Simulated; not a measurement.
**Energy of Ir along a strain of the cell**

System: Ir (P6₃/mmc, 2 atoms in the cell).
Method: DFT r2SCAN, scalar-relativistic, plane waves, PAW, no spin polarisation.

The 5 runs differ only in the geometry, by a strain of the cell at fixed fractional positions. Against run 3, the strain is εzz = η. The structure derives from a Materials Project entry.

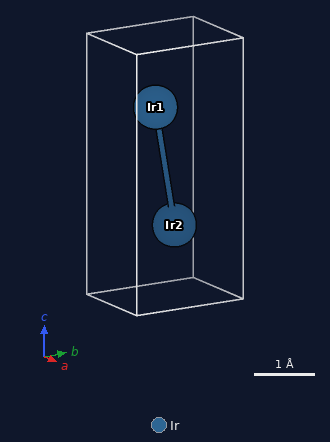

Figure 1. The structure of run 3 (ball-and-stick view of the cell of the calculation, seen slightly off an axis; atoms are numbered from 1 in the order of the input). An atom can appear more than once, as a periodic image.

### Input of run 3
```yaml
crystal:
  lattice:
    - [2.7101072262, 0.0, 0.0]
    - [-1.3550536131, 2.3470217048, 0.0]
    - [0.0, 0.0, 4.46229]
  atoms:
    - { symbol: Ir, position: [0.6666666667, 0.3333333333, 0.75] }
    - { symbol: Ir, position: [0.3333333333, 0.6666666667, 0.25] }
basis:
  ecutwfc: 500
kpoints:
  mp_grid: { grid: [18, 18, 12] }
hamiltonian:
  xc: r2scan
scf:
  occupations: { method: gaussian, width: 0.15 }
output:
  forces: true
  stress: true
  eigenvalues: true
```

Command:
```bash
dft run input.yaml --threads 1 --pin off --max-ram 2560MiB --backend cpu --events-out ev --progress --plain --runs-dir out
```

Run 2 differs from it as follows:
```diff
-    - [0.0, 0.0, 4.46229]
+    - [0.0, 0.0, 4.39535565]
```

### Results, with one run withheld

| run | strain parameter η (%) | free energy per atom, from the lowest run given (meV) | pressure (GPa) |
| --- | --- | --- | --- |
| 1 | −3.0000 | 21.81 | 14.75 |
| 2 | −1.5000 | ? | ? |
| 3 | 0.0000 | 0.00 | 1.96 |
| 4 | 1.5000 | 8.60 | −3.29 |
| 5 | 3.0000 | 27.65 | −7.89 |

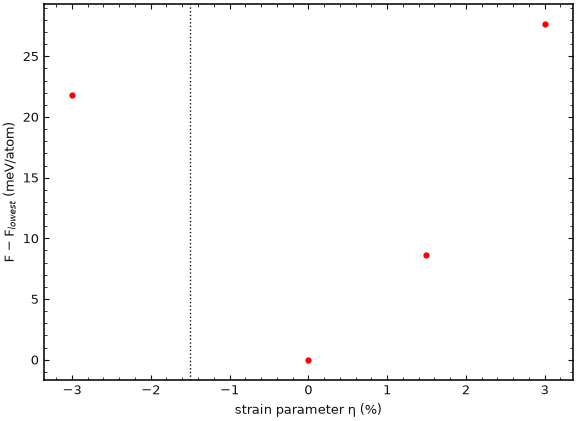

Figure 2. Free energy per atom of the runs given; the dotted line marks run 2.

Estimate the energy of run 2 from the others.

A quadratic polynomial in the coordinate, fitted to the 4 runs given, misses them by at most 0.56 meV per atom. With x = η − 0.3750, it reads F = 1.1812 + 3.0516 x + 2.7091 x² (meV per atom). At run 2 it gives 4.98 meV per atom, and the run itself gives 3.72. The fit has its minimum at η = −0.1882 %. The fit misses that run by 1.26 meV per atom.

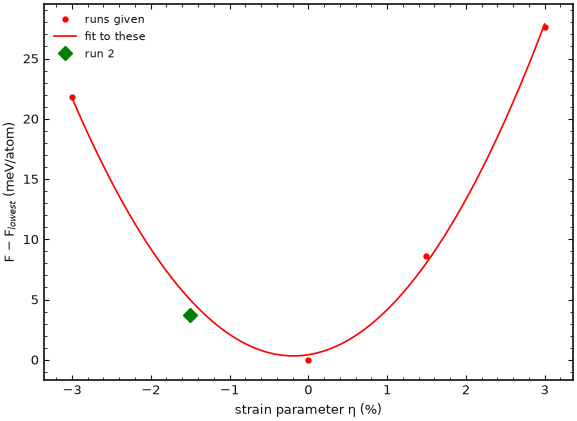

Figure 3. The fit and the withheld run.

### Output, shortened to warnings, some set-up lines, iterations and results (run 2)
```
Basis set: ecut = 500 eV, 701 PW (Γ), exchange–correlation on 80×80×144 points (64 copies of the dense FFT grid, shifted against one another)
Symmetry: 24 space group operations
k-points: 259 of 3888
Initial density: superposition of atomic densities (neutral atoms: chi_scale 0, normalization atom), corrected by the library's trained network
[...]
SCF iter   1: F=—  HF=-23897.204392 eV  |F-HF|=—  |Δ(HF+E_count)|=         —  Δρ=1.12e-2  dr2=9.67e-3  dr2_τ=6.50e-2  ethr=1.77e-3  ⟨swp⟩=4.9  Hψ=21493  notcnv=0
SCF iter   2: F=—  HF=-23897.263310 eV  |F-HF|=—  |Δ(HF+E_count)|=   5.89e-2  Δρ=6.78e-3  dr2=4.06e-3  dr2_τ=5.95e-4  ethr=2.84e-5  ⟨swp⟩=2.0  Hψ=9912  notcnv=0
SCF iter   3: F=—  HF=-23897.268127 eV  |F-HF|=—  |Δ(HF+E_count)|=   4.82e-3  Δρ=1.44e-3  dr2=5.64e-4  dr2_τ=8.13e-5  ethr=1.19e-5  ⟨swp⟩=2.2  Hψ=8132  notcnv=0
SCF iter   4: F=—  HF=-23897.268105 eV  |F-HF|=—  |Δ(HF+E_count)|=   2.21e-5  Δρ=4.37e-4  dr2=3.62e-5  dr2_τ=3.99e-6  ethr=1.66e-6  ⟨swp⟩=2.0  Hψ=7737  notcnv=0
SCF iter   5: F=—  HF=-23897.268216 eV  |F-HF|=—  |Δ(HF+E_count)|=   1.11e-4  Δρ=2.55e-4  dr2=1.52e-5  dr2_τ=1.27e-6  ethr=1.07e-7  ⟨swp⟩=2.0  Hψ=7743  notcnv=0
SCF iter   6: F=—  HF=-23897.268243 eV  |F-HF|=—  |Δ(HF+E_count)|=   2.72e-5  Δρ=3.04e-5  dr2=2.04e-7  dr2_τ=7.67e-9  ethr=4.47e-8  ⟨swp⟩=2.0  Hψ=7841  notcnv=0
SCF iter   7: F=-23897.268244 eV  HF=-23897.268244 eV  |F-HF|=1.22e-8  |Δ(HF+E_count)|=   3.96e-7  Δρ=8.49e-6  dr2=1.62e-8  dr2_τ=9.22e-10  ethr=2.94e-10  ⟨swp⟩=5.8  Hψ=23181 …
SCF 1 converged in 7 iterations: F = -23897.268244 eV  dr2 = 1.62e-8
SCF converged after 7 iterations
Free energy (F): -23897.268244 eV
Harris-Foulkes:  -23897.268244 eV  (|F-HF|=1.22e-8)
Internal energy: -23897.245316 eV  (E = F + TS)
E sigma→0 (E₀):  -23897.256780 eV
Entropy (-TS):   -0.022928 eV (-11.464 meV/atom)
Fermi energy:    26.122523 eV
--- Per-component energies (eV) ---
  E_band       = -189.315590
  E_kinetic    = 1248.933802
  E_local      = -2106.075029  (includes V_loc(G=0)·N_el)
  E_nonlocal   = 148.048506
  E_hartree    = 812.999554
  E_xc         = -511.523671
  E_vxc        = -668.066395  (∫ρ·V_xc dr)
  E_paw        = -18499.629203  (= ΣΔE_a)
  E_vpaw       = -479.643882  (= ΣTr[D̂ρ^β])
  E_aug_tail   = -0.000025  (compensation charges beyond the density's cutoff)
  E_vtau       = 41.483735  (kinetic-family band-sum trace: ∫τ·v_τ [+ j·A + Jᵃ·Aᵃ] dr)
  E_ewald      = -4989.365462
  E_core_change = -0.633787  (= ΣΔE_core)
  E_smearing   = -0.022928  (= −TS)
  E_closure    = 0.000000  (closes the sum)
  Σ components = -23897.268244   (vs F -23897.268244, Δ=0.00e0)
--- Forces (eV/Å), atoms counted from 1 ---
  atom   1  Ir     0.00000000    -0.00000000     0.00000000
  atom   2  Ir    -0.00000000     0.00000000     0.00000000
  max |Σ_I F_I| component: 9.25e-18 eV/Å
--- Stress (GPa, compression-positive) ---
        7.950435       0.000000       0.000000
       -0.000000       7.950435       0.000000
        0.000000       0.000000       7.945228
  P = ⅓ Tr σ = 7.9487 GPa (79.487 kbar)
```

Notes: Spin–orbit coupling is left out, which matters for Ir.

Time and hardware: 5 timed runs behind this (r2SCAN single point; inputs of 2 atoms) took 11 to 25 s of wall time each (median 15 s), on one thread of Intel Xeon at 2.7 GHz. The hosts were shared with other jobs. The program was a development build.
